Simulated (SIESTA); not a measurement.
## Energy of Co along an even scaling of the cell

System: Co (P6₃/mmc, 2 atoms in the cell).
Method: Kohn-Sham DFT of a periodic cell, PBEsol, PseudoDojo 0.4 standard, converted to PSML, spin-polarised (SIESTA 5.4.2).

The 7 runs differ only in the geometry, by an even scaling of the cell at fixed fractional positions. The structure derives from a Materials Project entry.

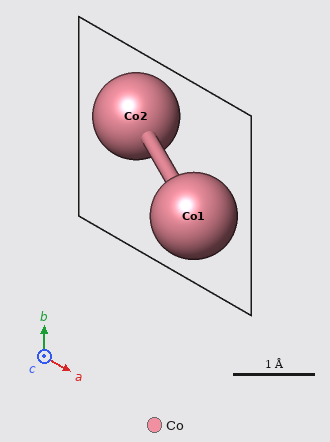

Figure 1. The structure of run 4 (ball-and-stick view of the cell of the calculation, along the c axis; atoms are numbered from 1 in the order of the input). An atom can appear more than once, as a periodic image.

## Input of run 4
```
SystemName                      Co
SystemLabel                     Co
NumberOfSpecies                 1
NumberOfAtoms                   2
%block ChemicalSpeciesLabel
  1  27 Co
%endblock ChemicalSpeciesLabel

LatticeConstant                 1.0 Ang
%block LatticeVectors
     2.4719999032     0.0000000000     0.0000000000
    -1.2359999516     2.1408147143     0.0000000000
     0.0000000000     0.0000000000     4.0211440800
%endblock LatticeVectors
AtomicCoordinatesFormat         Fractional
%block AtomicCoordinatesAndAtomicSpecies
     0.6666666667     0.3333333333     0.7500000000  1  Co
     0.3333333333     0.6666666667     0.2500000000  1  Co
%endblock AtomicCoordinatesAndAtomicSpecies

%block kgrid.MonkhorstPack
   12   0   0  0.0
    0  12   0  0.0
    0   0   7  0.0
%endblock kgrid.MonkhorstPack
XC.Functional                   GGA
XC.Authors                      PBEsol
PAO.BasisSize                   DZP
PAO.EnergyShift                 0.003 Ry
Mesh.Cutoff                     800 Ry
Spin                            polarized
%block DM.InitSpin
    1   2.000
    2   2.000
%endblock DM.InitSpin
OccupationFunction              FD
ElectronicTemperature           0.05 eV
MaxSCFIterations                200
SCF.MustConverge                false
SCF.Mixer.Method                Pulay
SCF.Mixer.Weight                0.1
SCF.Mixer.History               10
SCF.DM.Tolerance                5.0e-05
SCF.H.Tolerance                 1.0e-03 eV
WriteForces                     true
Charge.Mulliken                 end
%block PAO.Basis
  Co 5
  n=3 0 2
    2.527 0.000
  n=4 0 2
    7.312 0.000
  n=3 1 2
    2.827 0.000
  n=4 1 1
    7.312
  n=3 2 2
    4.649 0.000
%endblock PAO.Basis
```

Command:
```bash
siesta Co.fdf > Co.out 2>&1
```

Run 5 differs from it as follows:
```diff
-     2.4719999032     0.0000000000     0.0000000000
-    -1.2359999516     2.1408147143     0.0000000000
-     0.0000000000     0.0000000000     4.0211440800
+     2.4883712406     0.0000000000     0.0000000000
+    -1.2441856203     2.1549927084     0.0000000000
+     0.0000000000     0.0000000000     4.0477749493
```

## Results, with one run withheld

| run | volume per atom (Å³) | free energy per atom, from the lowest run given (meV) | pressure (GPa) |
| --- | --- | --- | --- |
| 1 | 10.002 | 10.15 | 9.16 |
| 2 | 10.215 | 1.75 | 3.72 |
| 3 | 10.427 | 0.00 | −0.64 |
| 4 | 10.640 | 3.91 | −5.22 |
| 5 | 10.853 | ? | ? |
| 6 | 11.066 | 30.07 | −13.54 |
| 7 | 11.279 | 50.09 | −16.63 |

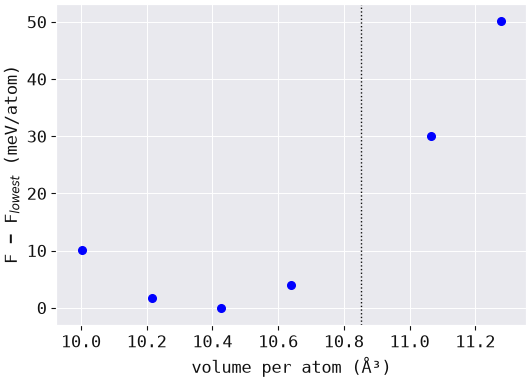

Figure 2. Free energy per atom of the runs given; the dotted line marks run 5.

What should run 5 give?

A cubic polynomial in V^(−2/3) (the Birch–Murnaghan form), fitted to the 6 runs given, misses them by at most 0.32 meV per atom. With x = V^(−2/3) − 0.20738 Å⁻², it reads F = 2.6353 − 2136.3 x + 3.9181e+05 x² − 1.0805e+06 x³ (meV per atom). At run 5 it gives 14.37 meV per atom, and the run itself gives 14.16. The slope of the fit gives a pressure −dF/dV of −9.68 GPa there, and the run prints −10.11 GPa. The two needn't agree exactly: the fit is approximate, and the printed stress carries an error of its own. The fit has its minimum at 10.381 Å³ per atom, where V d²F/dV² gives 232 GPa. Cell shape and fractional positions are held, so this is the stiffness under even scaling; the relaxed bulk modulus wasn't computed.

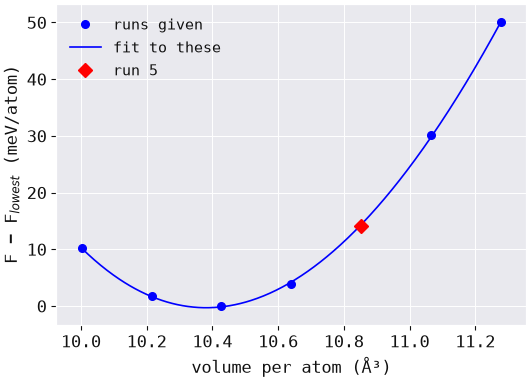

Figure 3. The fit and the withheld run.

## Some lines of the output (run 5)
```
[...]
outcell: Cell volume (Ang**3)        :     21.7059
stepf: Fermi-Dirac step function
siesta: Etot    =     -8313.802935
siesta: FreeEng =     -8313.817863
        iscf     Eharris(eV)        E_KS(eV)     FreeEng(eV)     dDmax    Ef(eV) dHmax(eV)
siesta: E_KS(eV) =            -8316.6266
siesta: E_KS - E_eggbox =     -8316.6266
siesta: Etot    =     -8316.626636
siesta: FreeEng =     -8316.642554
siesta:         Fermi =      -5.829907
siesta: Cell volume =         21.705877 Ang**3
    Orbital volume contribution        =           1.654132 eV
```

Notes: Points of doubt noted for this run: mulliken charges of long orbitals. With a small basis of atomic orbitals these values can differ much from converged plane-wave results.

Time and hardware: 7 timed runs behind this (PBEsol single point; inputs of 2 atoms) needed 96 s to 2.1 min of wall time each (median 1.9 min), on one thread of Arm Neoverse V1. Launch command of the longest: `siesta < Co.fdf > Co.out 2>&1`. The hosts were shared, so the times are rough.
